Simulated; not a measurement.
**Ti15CrHO32 (cell with a defect): density, localisation and related maps**

Ti15CrHO32 (cell with a defect), 49 atoms, a = 8.85 Å, b = 8.85 Å, c = 8.85 Å, α = 95.85°, β = 116.68°, γ = 116.68°.

Spin-polarised.

Method: DFT PBE, scalar-relativistic, plane waves, PAW.

The density is the valence pseudo-density of a PAW calculation; it isn't the true density close to the nuclei.

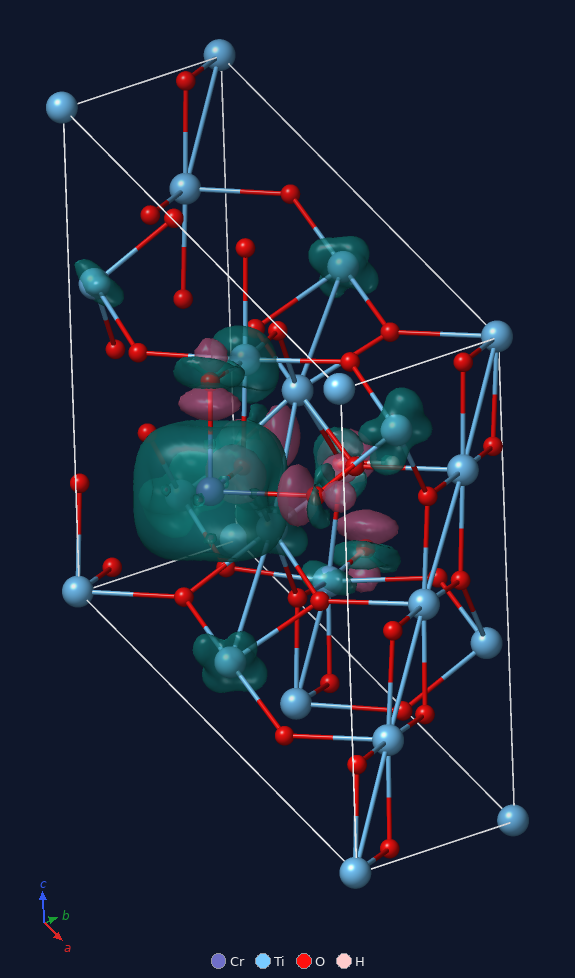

Figure 1. Isosurfaces of the magnetisation density (up minus down) at +0.01 (teal) and −0.01 e/Å³ (pink), seen slightly off an axis. Sticks mark near contacts.

Describe the spin distribution.

The spin density sits on Cr: +2.2 μB in one cell of 49 atoms: a single local moment. The cell of the calculation (49 atoms) carries 3.0 μB of net spin moment.

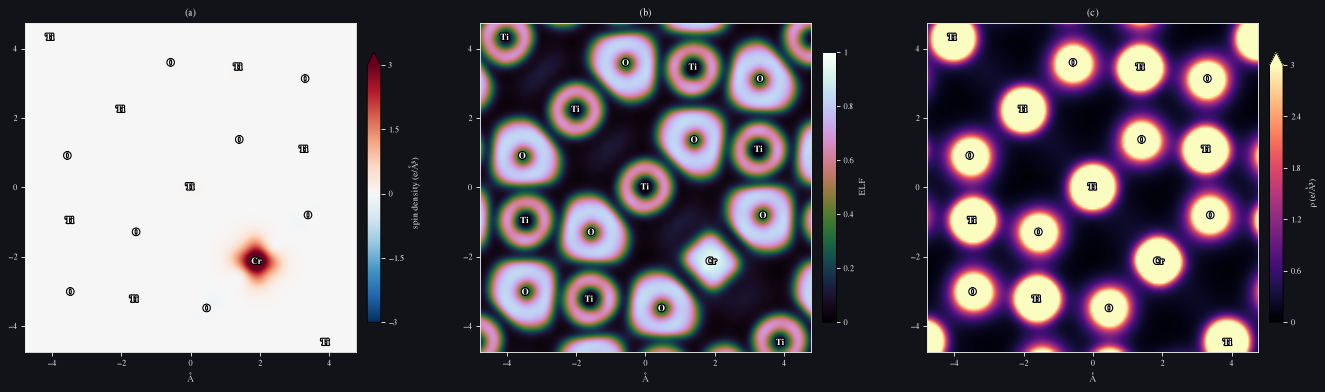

Figure 2. (a) magnetisation density (up minus down); (b) ELF; (c) valence charge density (pseudo) on the (011̄) plane of the calculation cell.

What does the map show?

The section cuts through Cr, Ti and O sites.
Cr–O (1.98 Å): the density is about 0.6 e/Å³ at the midpoint; the ELF peaks at about 0.85 in the valence shell of O, 0.6 Å from its nucleus, and is about 0.20 at the midpoint; no shared electron pair shows on this line.
Ti–Ti (2.93 Å): ρ is about 0.25 e/Å³ halfway; the ELF is about 0.10 at the midpoint (no localised pair shows between them).
Ti–O (1.87 Å): ρ is about 0.91 e/Å³ halfway; the ELF peaks at about 0.80 in the valence shell of O, 0.6 Å from its nucleus, and is about 0.25 at the midpoint (no shared electron pair shows on this line).
Ti–O (1.93 Å): ρ at the midpoint is about 0.77 e/Å³; the ELF peaks at about 0.80 in the valence shell of O, 0.6 Å from its nucleus, and is about 0.20 at the midpoint: no shared electron pair shows on this line.
Ti–O (1.96 Å): the density is about 0.69 e/Å³ at the midpoint; the ELF peaks at about 0.80 in the valence shell of O, 0.6 Å from its nucleus, and is about 0.20 at the midpoint; no localised pair shows between them.
Between the atoms the lowest density in this plane is 0.06 e/Å³.
The features right at Cr and Ti lie inside the PAW spheres, where the map follows smoothed inner orbitals and isn't to be read closely.

Does the calculation give a band gap?

It is gapped, with a Kohn–Sham gap of 1.2 eV on the k-point mesh, an upper bound to the gap of this method.

The PBE relaxation behind this (49 atoms in its input) took 13 min (wall time) on 8 threads of Intel Xeon at 2.7 GHz, with a peak memory of 4.6 GiB. The command was `dft run input.yaml --threads 8 --pin off --max-ram 22528MiB --backend cpu --events-out ev --progress --plain --runs-dir out`. The host was shared, and the program was a development build.
